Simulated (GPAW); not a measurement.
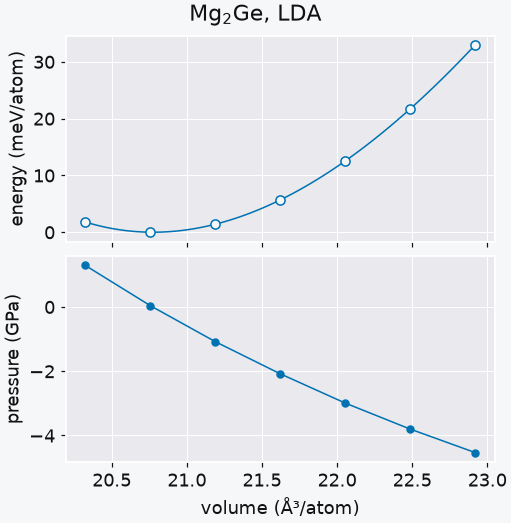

Plotted: energy and pressure against volume for Mg₂Ge, space group Fm-3m (No. 225).

Cell as given: a = 4.510 Å, b = 4.510 Å, c = 4.510 Å, α = 60.00°, β = 60.00°, γ = 60.00°; 3 atoms.

How it was computed, with GPAW 26.7.0: PAW DFT in plane waves, on a grid or in atomic orbitals, no spin polarisation; energies at scaled volumes of the given cell, shape and fractions fixed, counted from the fit's minimum, third-order Birch-Murnaghan fit. Level: LDA.

| setting | value |
| --- | --- |
| k mesh | 7×7×7 |
| occupations | Fermi–Dirac |
| smearing width | 0.05 eV |
| potentials | GPAW PAW data sets (gpaw data 1.2.1) |
| wave cutoff | 800 eV |
| program settings | basis pw |

What equilibrium volume and bulk modulus follow from the curve?

A third-order Birch–Murnaghan fit gives V0 = 20.77 Å³/atom, B0 = 56.6 GPa and B′ = 4.2.

Read off the course of the pressure.

It falls from 1.29 GPa at volume 20.32 Å³/atom to −4.53 GPa at 22.92 Å³/atom, and changes sign near 20.77 Å³/atom.

Time and hardware: the LDA equation of state behind this (3 atoms in its input) needed 2.4 min of wall time on one thread of Arm Neoverse V2. The host was shared with other jobs.
